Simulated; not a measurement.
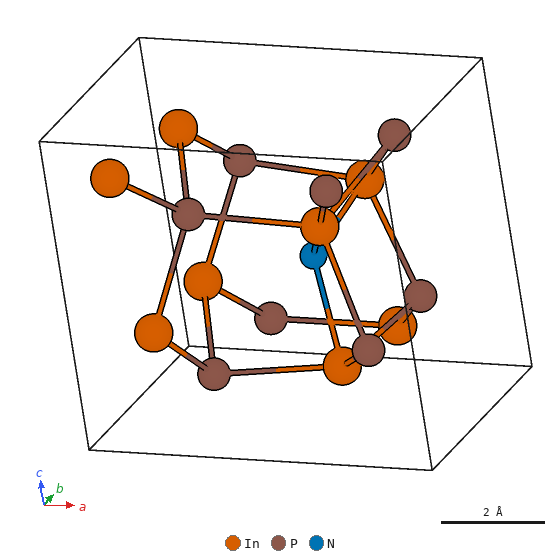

The image is a ball-and-stick drawing of a crystal, viewed slightly off an axis. The parallelepiped is the supercell. The host is InP, in a cell of 16 sites, and the cell carries a charge of -1.

Describe the defect.

An interstitial nitrogen atom. It is bonded to three In at about 2.3 Å.

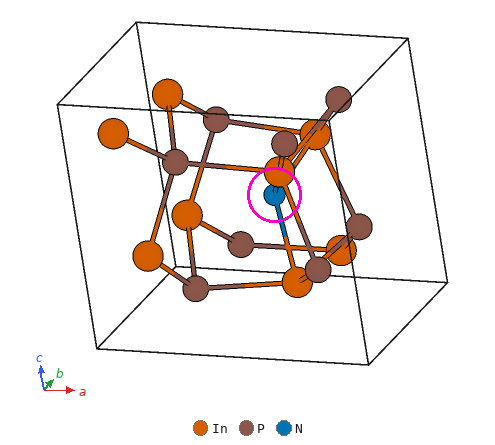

The same cell with a ring at the defect's site.

The atoms were relaxed in the host's cell with DFT PBE, scalar-relativistic, plane waves, PAW.

The PBE relaxation behind this (17 atoms in its input) took 83 s of wall time on 4 threads of virtual AMD Turin (Zen 5), with a peak memory of 1.3 GiB. The machine was shared, and the program was a development build.
